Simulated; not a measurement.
System: Mo, space group Im-3m (No. 229).

Structure:
```xyz
2
Lattice="-1.5647 1.5647 1.5647 1.5647 -1.5647 1.5647 3.1293 3.1293 0.0000" Properties=species:S:1:pos:R:3 pbc="T T T"
Mo    0.0000    0.0000    0.0000
Mo    1.5647    1.5647    1.5647
```

Displacement pattern for amplitude 1 (x, y, z for each atom, in the order of the cell):
```csv
atom,x,y,z
Mo1,0.00,0.00,1.00
Mo2,0.00,0.00,-1.00
```

How it was computed, with an electronic-structure code: a normal mode of the cell frozen into a crystal at growing amplitude, by plane-wave density functional theory with PAW datasets, free energies less that of the undisturbed cell; scalar-relativistic. Level: PBEsol, no spin polarisation.

| setting | value |
| --- | --- |
| wave cutoff | 420 eV |
| k mesh | 24×24×14 |
| occupations | Gaussian |
| smearing width | 0.15 eV |
| k shift | (0, 0, 0) (mesh steps) |
| start | relaxed |

The points at mode amplitude −0.225, −0.075, 0.15 and 0.3 follow from computed ones by symmetry.

Describe the result: the energy change and force along the mode against mode amplitude. The mode amplitude takes the values −0.3000, −0.2250, −0.1500, −0.0750, 0.0000, 0.0375, 0.0750, 0.1125, 0.1500, 0.1875, 0.2250, 0.2625, 0.3000 Å.

The energy rises on both sides of the starting structure, which is therefore the lowest of these points. The energy change is 850.3 meV/cell at mode amplitude −0.3000 Å and 850.3 meV/cell at 0.3000 Å; the lowest computed point is at mode amplitude 0.0000 Å (0.0 meV/cell). The force along the mode falls from 4.79 eV/Å at mode amplitude −0.3000 Å to −4.79 eV/Å at 0.3000 Å, and changes sign near 0.000 Å. The phonon wavenumber is 140 cm⁻¹.

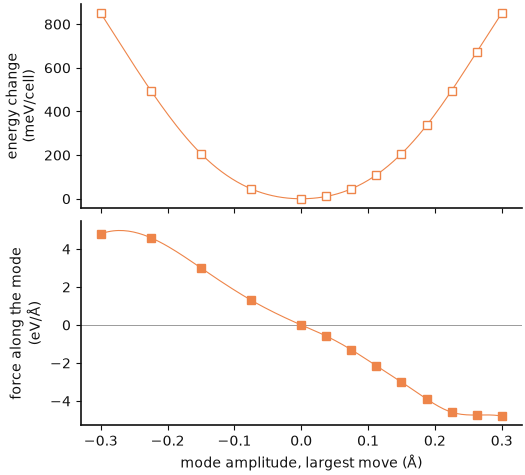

Time and hardware: 9 of the runs behind this (PBEsol single point; inputs of 2 atoms) took 16 to 22 s of wall time each (median 20 s), on 2 threads of Arm Neoverse V1. Launch command: `dft run input.yaml --threads 2 --pin off --max-ram 5120MiB --backend cpu --events-out ev --progress --plain --runs-dir out`. The hosts were shared, so the times are rough. The program was a development build.
